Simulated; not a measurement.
**Energy of Ru along an even scaling of the cell**

System: Ru (Fm-3m, 1 atom in the cell).
Method: DFT PBE, scalar-relativistic, plane waves, PAW, no spin polarisation.

The 5 runs differ only in the geometry, by an even scaling of the cell at fixed fractional positions. The structure derives from an entry of the Crystallography Open Database.

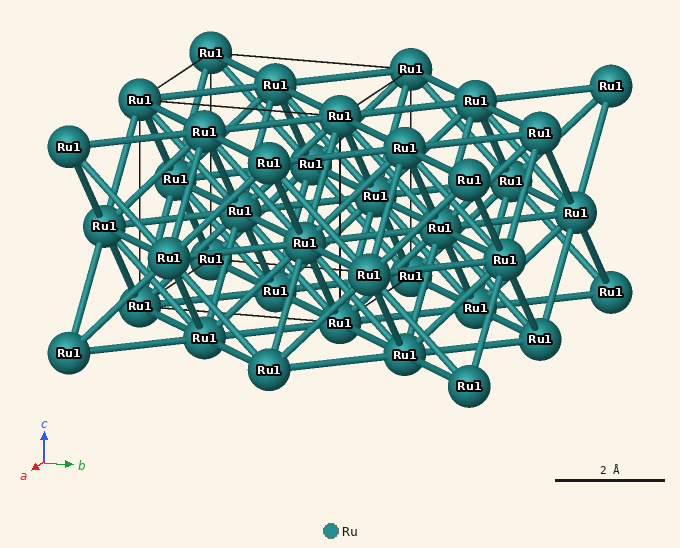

Figure 1. The structure of run 3 (ball-and-stick view of the cell 4 times as large as that of the calculation, set on its symmetry axes, repeated 2 × 2 × 1, seen slightly off an axis; atoms are numbered from 1 in the order of the input).

**Input of run 3**
```yaml
crystal:
  lattice:
    - [0.0, 1.9542575, 1.9542575]
    - [1.9542575, 0.0, 1.9542575]
    - [1.9542575, 1.9542575, 0.0]
  atoms:
    - { symbol: Ru, position: [0.0, 0.0, 0.0] }
basis:
  ecutwfc: 420
kpoints:
  mp_grid: { grid: [18, 18, 18] }
hamiltonian:
  xc: pbe
scf:
  occupations: { method: gaussian, width: 0.1 }
output:
  forces: true
  stress: true
  eigenvalues: true
```

Command:
```bash
dft run input.yaml --threads 1 --pin off --max-ram 1331MiB --backend cpu --events-out ev --progress --plain --runs-dir out
```

Run 4 differs from it as follows:
```diff
-    - [0.0, 1.9542575, 1.9542575]
-    - [1.9542575, 0.0, 1.9542575]
-    - [1.9542575, 1.9542575, 0.0]
+    - [0.0, 1.99135105, 1.99135105]
+    - [1.99135105, 0.0, 1.99135105]
+    - [1.99135105, 1.99135105, 0.0]
```

**Results, with one run withheld**

| run | volume per atom (Å³) | free energy per atom, from the lowest run given (meV) | pressure (GPa) |
| --- | --- | --- | --- |
| 1 | 14.011 | 0.00 | −3.87 |
| 2 | 14.714 | 45.72 | −16.33 |
| 3 | 14.927 | 69.47 | −19.40 |
| 4 | 15.793 | ? | ? |
| 5 | 15.891 | 221.18 | −30.22 |

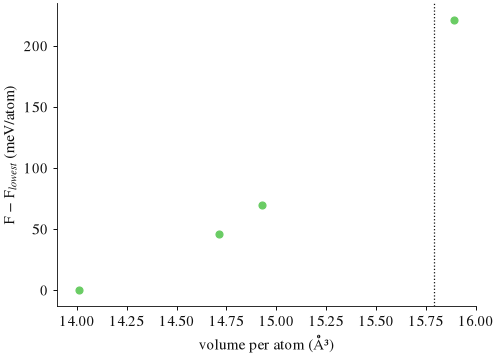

Figure 2. Free energy per atom of the runs given; the dotted line marks run 4.

Estimate the energy of run 4 from the others.

A quadratic polynomial in V^(−2/3) (the Birch–Murnaghan form), fitted to the 4 runs given, misses them by at most 0.09 meV per atom. With x = V^(−2/3) − 0.16544 Å⁻², it reads F = 61.611 − 15407 x + 9.2147e+05 x² (meV per atom). At run 4 it gives 202.79 meV per atom, and the run itself gives 202.93. The slope of the fit gives a pressure −dF/dV of −29.58 GPa there, and the run prints −29.32 GPa. The two needn't agree exactly: the fit is approximate, and the printed stress carries an error of its own. The fit has no minimum inside this range.

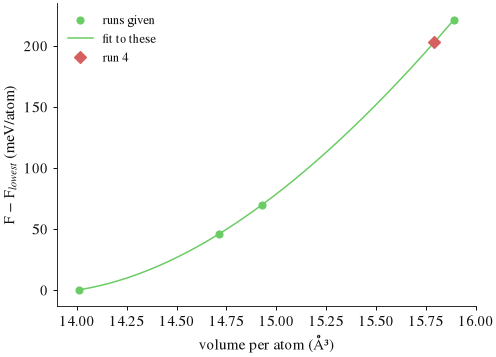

Figure 3. The fit and the withheld run.

**Output, shortened to warnings, some set-up lines, iterations and results (run 4)**
```
Basis set: ecut = 420 eV, 331 PW (Γ), exchange–correlation on 40×40×40 points (8 copies of the dense FFT grid, shifted against one another)
Symmetry: 48 space group operations
k-points: 195 of 5832
Initial density: superposition of atomic densities (neutral atoms: chi_scale 0, normalization atom), corrected by the library's trained network
[...]
SCF iter   1: F=—  HF=-5878.374851 eV  |F-HF|=—  |Δ(HF+E_count)|=         —  Δρ=6.02e-3  dr2=1.23e-3  ethr=1.77e-3  ⟨swp⟩=5.0  Hψ=13030  notcnv=0
SCF iter   2: F=—  HF=-5878.374601 eV  |F-HF|=—  |Δ(HF+E_count)|=   2.50e-4  Δρ=3.34e-3  dr2=4.18e-4  ethr=7.68e-6  ⟨swp⟩=2.1  Hψ=5121  notcnv=0
SCF iter   3: F=—  HF=-5878.374736 eV  |F-HF|=—  |Δ(HF+E_count)|=   1.34e-4  Δρ=7.14e-4  dr2=7.96e-5  ethr=2.61e-6  ⟨swp⟩=2.5  Hψ=3608  notcnv=0
SCF iter   4: F=—  HF=-5878.374710 eV  |F-HF|=—  |Δ(HF+E_count)|=   2.53e-5  Δρ=2.02e-4  dr2=1.24e-6  ethr=4.98e-7  ⟨swp⟩=2.5  Hψ=3431  notcnv=0
SCF iter   5: F=—  HF=-5878.374710 eV  |F-HF|=—  |Δ(HF+E_count)|=   2.45e-7  Δρ=3.47e-5  dr2=1.50e-7  ethr=7.77e-9  ⟨swp⟩=2.2  Hψ=2824  notcnv=0
SCF iter   6: F=-5878.374710 eV  HF=-5878.374710 eV  |F-HF|=1.87e-9  |Δ(HF+E_count)|=   2.41e-8  Δρ=5.92e-6  dr2=4.10e-9  ethr=6.25e-10  ⟨swp⟩=4.3  Hψ=7265  notcnv=0
SCF 1 converged in 6 iterations: F = -5878.374710 eV  dr2 = 4.10e-9
SCF converged after 6 iterations
Free energy (F): -5878.374710 eV
Harris-Foulkes:  -5878.374710 eV  (|F-HF|=1.87e-9)
Internal energy: -5878.368214 eV  (E = F + TS)
E sigma→0 (E₀):  -5878.371462 eV
Entropy (-TS):   -0.006496 eV (-6.496 meV/atom)
Fermi energy:    19.366723 eV
--- Per-component energies (eV) ---
  E_band       = -111.105074
  E_kinetic    = 509.163932
  E_local      = -1413.966563  (includes V_loc(G=0)·N_el)
  E_nonlocal   = 343.058871
  E_hartree    = 454.254668
  E_xc         = -188.511229
  E_vxc        = -236.450812  (∫ρ·V_xc dr)
  E_paw        = -3460.539516  (= ΣΔE_a)
  E_vpaw       = -221.422264  (= ΣTr[D̂ρ^β])
  E_aug_tail   = -0.000155  (compensation charges beyond the density's cutoff)
  E_ewald      = -2121.828223
  E_smearing   = -0.006496  (= −TS)
  E_closure    = -0.000000  (closes the sum)
  Σ components = -5878.374710   (vs F -5878.374710, Δ=0.00e0)
--- Forces (eV/Å), atoms counted from 1 ---
  atom   1  Ru    -0.00000000     0.00000000    -0.00000000
  max |Σ_I F_I| component: 1.19e-31 eV/Å
--- Stress (GPa, compression-positive) ---
      -29.324783       0.000000       0.000000
        0.000000     -29.324783      -0.000000
       -0.000000       0.000000     -29.324783
  P = ⅓ Tr σ = -29.3248 GPa (-293.248 kbar)
```

Run times: 5 timed runs behind this (PBE single point) took 1.6 to 1.9 s of wall time each (median 1.8 s), on one thread (processor not recorded). The program was a development build.
